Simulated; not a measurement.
Ta2O5: band-structure calculation (part 2 of 2)

The same run, continued: Ta2O5 (7 atoms in the cell); DFT, HSE06, plane waves, PAW, no spin polarisation; cutoff 420 eV, 4×4×4 k-mesh, fixed occupations. The structure derives from a Materials Project entry. The geometry comes from this level: r2SCAN (a point of a series of strains). It belongs to a series of runs on one base structure; here: epitaxial_xy strain -1.0%.

## File bands.tsv
```
# k_distance	band_0	band_1	band_2	band_3	band_4	band_5	band_6	band_7	band_8	band_9	band_10	band_11	band_12	band_13	band_14	band_15	band_16	band_17	band_18	band_19	band_20	band_21	band_22	band_23	band_24	band_25	band_26	band_27	band_28	band_29	band_30	band_31	band_32
# fermi_ev = 6.249140
# lock_threshold_ev = 1e-6
# [0, 0, 0] at k_distance = 0.000000
# [0, 0, 0.5] at k_distance = 0.479011
# [0.4566462149, 0, 0.2716830376] at k_distance = 1.234145
# [0.5433537851, 0, -0.2716695807] at k_distance = 1.734120
# [0, -0.5, 0] at k_distance = 2.952293
# [0.5433537851, -0.5, -0.2716695807] at k_distance = 3.850811
# [0.4566462149, -0.5, 0.2716830376] at k_distance = 4.350786
# [0, -0.5, 0.5] at k_distance = 5.105920
# [0.5, 0, 0.0000067285] at k_distance = 6.296514
# [0.5, 0.5, 0] at k_distance = 7.119076
# levels_relative_to = fermi_ev
# free_energy_ev = -22709.351194
# largest_residual_norms_ev = 5.223e-5 5.008e-5 1.712e-4 1.573e-4 1.616e-4 1.609e-4 1.966e-4 2.138e-4 5.634e-4 6.595e-4 4.187e-4 4.068e-4 3.785e-4 2.311e-3 1.944e-3 1.809e-3 1.538e-3 1.785e-3 1.962e-3 1.239e-3 1.711e-3 1.445e-3 2.112e-3 1.570e-3 1.709e-3 1.531e-3 1.623e-3 1.123e-3 1.672e-3 1.718e-3 1.533e-3 1.859e-3 1.073e-3
0.000000	-70.791339	-70.782072	-36.212420	-35.991202	-35.929725	-35.915688	-35.880193	-35.853841	-20.166676	-19.315505	-18.774658	-18.713755	-18.526041	-5.445887	-5.339734	-5.205033	-3.493162	-3.362174	-2.724938	-2.573105	-2.172737	-1.913840	-1.618960	-1.127151	-0.968463	-0.922114	-0.636110	-0.611975	3.790721	4.192983	4.360421	6.037543	6.257373
0.479011	-70.790720	-70.782686	-36.112955	-36.020537	-35.997474	-35.923335	-35.874162	-35.859894	-19.974010	-19.320770	-18.914774	-18.764031	-18.529806	-6.437001	-5.412833	-3.848584	-3.365724	-3.005433	-2.849057	-2.686558	-2.560163	-1.860250	-1.322343	-1.190128	-0.965048	-0.913319	-0.827391	-0.759215	3.750172	4.239719	4.292015	6.073936	6.265927
1.234145	-70.785573	-70.785013	-36.201716	-36.172730	-36.020972	-35.959363	-35.860236	-35.856996	-19.056435	-18.889244	-18.663004	-18.519864	-18.267854	-6.338263	-5.993750	-5.426007	-4.161152	-3.409538	-3.331663	-3.238705	-2.684139	-2.484665	-1.758909	-1.687399	-1.269684	-1.249512	-1.015162	-0.847526	4.040059	4.841829	5.706026	6.430213	6.488262
1.734120	-70.785573	-70.785013	-36.201716	-36.172730	-36.020972	-35.959363	-35.860236	-35.856996	-19.056435	-18.889244	-18.663004	-18.519864	-18.267854	-6.338263	-5.993750	-5.426007	-4.161152	-3.409538	-3.331663	-3.238705	-2.684139	-2.484665	-1.758909	-1.687399	-1.269684	-1.249512	-1.015162	-0.847526	4.040059	4.841829	5.706026	6.430212	6.488262
2.952293	-70.790179	-70.780863	-36.200598	-36.055925	-36.026905	-35.979462	-35.918293	-35.904381	-20.019762	-19.249267	-18.500427	-17.080488	-16.918203	-6.368994	-6.276375	-5.293672	-5.261697	-5.247633	-5.076724	-3.323376	-2.988037	-2.754136	-2.650297	-2.633645	-2.522897	-1.860787	-1.822220	-0.368393	6.287290	7.448576	7.650056	7.674967	7.951921
3.850811	-70.784339	-70.783799	-36.189900	-36.160799	-36.033960	-36.031271	-36.009664	-35.947986	-18.895876	-18.577140	-18.238888	-16.965477	-16.957693	-6.342840	-6.329796	-6.221593	-5.896228	-5.418528	-5.401721	-5.338394	-4.237981	-3.971236	-3.013726	-2.781538	-2.332190	-0.693678	-0.105926	-0.039892	4.923929	6.702733	7.500128	8.144772	8.355723
4.350786	-70.784339	-70.783799	-36.189900	-36.160799	-36.033960	-36.031271	-36.009664	-35.947986	-18.895876	-18.577140	-18.238888	-16.965477	-16.957693	-6.342840	-6.329796	-6.221593	-5.896228	-5.418528	-5.401721	-5.338394	-4.237981	-3.971236	-3.013726	-2.781538	-2.332190	-0.693678	-0.105926	-0.039892	4.923929	6.702733	7.500128	8.144772	8.355723
5.105920	-70.789523	-70.781500	-36.101020	-36.050040	-36.032837	-36.009274	-35.985894	-35.911753	-19.830296	-19.263762	-18.681350	-17.067396	-16.932503	-6.393974	-6.352624	-6.267094	-5.312641	-4.543197	-4.460656	-3.552958	-3.015153	-2.949163	-2.619740	-2.538600	-2.297511	-1.952900	-1.466990	-0.414580	6.085771	7.407855	7.421536	7.684767	7.907915
6.296514	-70.785570	-70.784963	-36.206356	-36.177830	-36.021484	-35.954301	-35.861448	-35.855437	-19.106222	-18.839757	-18.660013	-18.488269	-18.258510	-6.282612	-6.065815	-5.370309	-4.032620	-3.694041	-3.411596	-3.348586	-2.691815	-2.316999	-1.820550	-1.618145	-1.277079	-1.246173	-1.023645	-0.828898	4.086117	4.713197	5.639172	6.340149	6.664385
7.119076	-70.784357	-70.783724	-36.194473	-36.165954	-36.035367	-36.029515	-36.010126	-35.942918	-18.937046	-18.504935	-18.227014	-16.967254	-16.954380	-6.367542	-6.308443	-6.139846	-5.994483	-5.454764	-5.349691	-5.335321	-4.233264	-3.835484	-3.551856	-2.745663	-2.064148	-0.738280	-0.104973	0.000000	4.813130	6.816051	7.515423	8.208507	8.393853
```

## File v_z.tsv
```
# z_ang	v_es[eV]	v_tot[eV]
# format = dft-planar-average/11
# xc	hse06
# density_cutoff_ev	1680
# datasets	Ta=:simpson_from_first_knot:soft:fock:shift=0	O=:simpson_from_first_knot:soft:fock:shift=0
# lattice	3.799461389	0.000000000	-0.030088626
# lattice	0.000000000	3.819274590	0.000000000
# lattice	-1.849420371	0.000000000	6.573352727
# sites	7
# site	73	0.989355333	0.000000000	5.172113318
# site	73	0.960685684	0.000000000	1.371150783
# site	8	0.989454943	1.909637295	5.234975180
# site	8	0.960586074	1.909637295	1.308288921
# site	8	-0.906262021	0.000000000	5.722470793
# site	8	2.856303038	0.000000000	0.820793308
# site	8	0.975020509	0.000000000	3.271632050
0.000000	1.105632e1	4.384580e0
0.142262	1.071465e1	3.814431e0
0.284524	9.411210e0	2.107121e0
0.426785	7.338595e0	-4.932865e-1
0.569047	4.957791e0	-3.735066e0
0.711309	2.133717e0	-7.556044e0
0.853571	-9.482952e-1	-1.152604e1
0.995833	-3.602483e0	-1.487070e1
1.138094	-5.474000e0	-1.714256e1
1.280356	-6.301991e0	-1.806366e1
1.422618	-5.849642e0	-1.741349e1
1.564880	-4.248543e0	-1.532540e1
1.707142	-2.125079e0	-1.250071e1
1.849403	4.014215e-1	-9.051015e0
1.991665	3.258346e0	-5.147628e0
2.133927	5.763061e0	-1.542209e0
2.276189	7.683895e0	1.270479e0
2.418451	9.305425e0	3.330968e0
2.560712	1.056898e1	4.877018e0
2.702974	1.123721e1	5.673467e0
2.845236	1.104829e1	5.399284e0
2.987498	1.046764e1	4.669656e0
3.129760	9.839561e0	3.903639e0
3.272021	9.325825e0	3.272399e0
3.414283	9.129809e0	3.007700e0
3.556545	9.325825e0	3.272399e0
3.698807	9.839561e0	3.903639e0
3.841069	1.046764e1	4.669656e0
3.983331	1.104829e1	5.399284e0
4.125592	1.123721e1	5.673467e0
4.267854	1.056898e1	4.877018e0
4.410116	9.305425e0	3.330968e0
4.552378	7.683895e0	1.270479e0
4.694640	5.763061e0	-1.542209e0
4.836901	3.258346e0	-5.147628e0
4.979163	4.014215e-1	-9.051015e0
5.121425	-2.125079e0	-1.250071e1
5.263687	-4.248543e0	-1.532540e1
5.405949	-5.849642e0	-1.741349e1
5.548210	-6.301991e0	-1.806366e1
5.690472	-5.474000e0	-1.714256e1
5.832734	-3.602483e0	-1.487070e1
5.974996	-9.482952e-1	-1.152604e1
6.117258	2.133717e0	-7.556044e0
6.259519	4.957791e0	-3.735066e0
6.401781	7.338595e0	-4.932865e-1
6.544043	9.411210e0	2.107121e0
6.686305	1.071465e1	3.814431e0
```

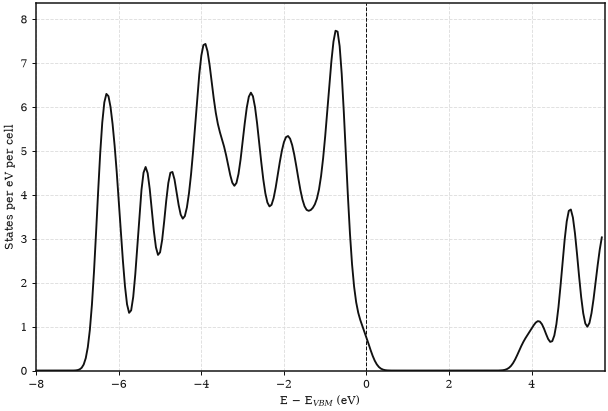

Density of states (the curve is built from the levels of the k mesh with Gaussians 0.4 eV wide, which also blur the band edges), with energies from the valence-band top. There is a gap of 3.75 eV on the k-point mesh. Small ripples come from the finite k-point mesh.

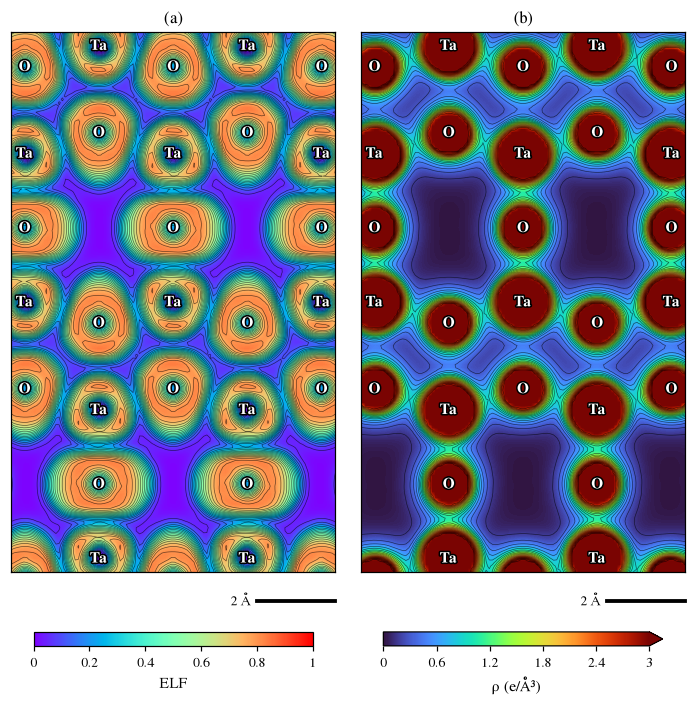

(a) ELF; (b) valence charge density (pseudo) on the (001) plane of the conventional cell. Ta–O (1.90 Å): the density is about 1.1 e/Å³ at the midpoint; the ELF peaks at about 0.80 in the valence shell of O, 0.6 Å from its nucleus, and drops to about 0.25 between the two atoms. Ta–O (1.97 Å): the density is about 0.92 e/Å³ at the midpoint; the ELF peaks at about 0.80 in the valence shell of O, 0.6 Å from its nucleus, and drops to about 0.25 between the two atoms. Away from the nuclei the density in this plane falls to 0.01 e/Å³ at its lowest. The strong features right at Ta lie inside the PAW spheres (semicore, d or f shells) and say nothing about bonding. The plotted fields are those of the smooth pseudo-waves, so they aren't physical inside the PAW spheres.

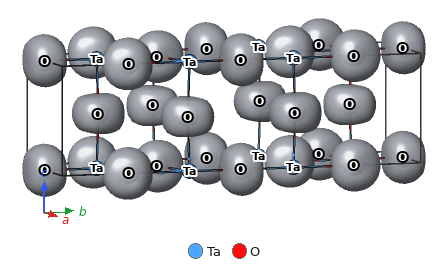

Isosurface of the ELF at 0.7 (grey), seen slightly off an axis. Only the valence region is drawn (cores and ρ < 0.01 e/Å³ removed). Sticks mark near contacts. The outline is the cell set on symmetry axes. Profiles from the grid: Ta–O (1.90 Å): the ELF peaks at about 0.80 in the valence shell of O, 0.6 Å from its nucleus, and drops to about 0.25 between the two atoms. Ta–O (1.97 Å): the ELF peaks at about 0.80 in the valence shell of O, 0.6 Å from its nucleus, and drops to about 0.25 between the two atoms.

This output came from the following input.

## The input
```yaml
crystal:
  lattice:
    - [3.799461389, 0.0, -0.0300886258]
    - [0.0, 3.8192745901, 0.0]
    - [-1.8494203714, 0.0, 6.5733527266]
  atoms:
    - { symbol: Ta, position: [0.644826698, 0.0, 0.7897819397] }
    - { symbol: Ta, position: [0.355173302, 0.0, 0.2102180603] }
    - { symbol: O, position: [0.6495183061, 0.5, 0.7993665503] }
    - { symbol: O, position: [0.3504816939, 0.5, 0.2006334497] }
    - { symbol: O, position: [0.185640331, 0.0, 0.8714056119] }
    - { symbol: O, position: [0.814359669, 0.0, 0.1285943881] }
    - { symbol: O, position: [0.5, 0.0, 0.5] }
kpoints:
  mp_grid: { grid: [4, 4, 4] }
  band_path:
    path:
      - [0.0, 0.0, 0.0]
      - [0.0, 0.0, 0.5]
      - [0.4566462149, 0.0, 0.2716830376]
      - [0.5433537851, 0.0, -0.2716695807]
      - [0.0, -0.5, 0.0]
      - [0.5433537851, -0.5, -0.2716695807]
      - [0.4566462149, -0.5, 0.2716830376]
      - [0.0, -0.5, 0.5]
      - [0.5, 0.0, 6.7285e-06]
      - [0.5, 0.5, 0.0]
    npoints: 1
hamiltonian:
  xc: hse06
scf:
  occupations: { method: fixed }
  n_extra_bands: 5
output:
  forces: true
  stress: true
  eigenvalues: true
  write_density: true
  write_potential: true
  elf: true
  volumetric_format: npy
```

## Key numbers

```tsv
quantity	value
outcome	converged
space group (tolerance 0.01 Å)	Cmmm (65)
electrons treated	56
free energy	−22709.3512 eV
Fermi energy	6.249 eV
gap on the k-point mesh	3.75 eV
pressure	2.73 GPa
largest force (length of the vector)	0.049 eV/Å
hardware	1 × NVIDIA H100 80GB HBM3, 2 threads of AMD EPYC (Zen 3), 1656 GiB of memory available, shared host
wall time	34 s (CPU time 50 s)
peak memory	2.5 GiB
```

Warnings of the run: the exchange loop's threshold is looser than advised for the stress; the SCF threshold is looser than advised for the printed stress. Spin–orbit coupling is left out, which matters for Ta.
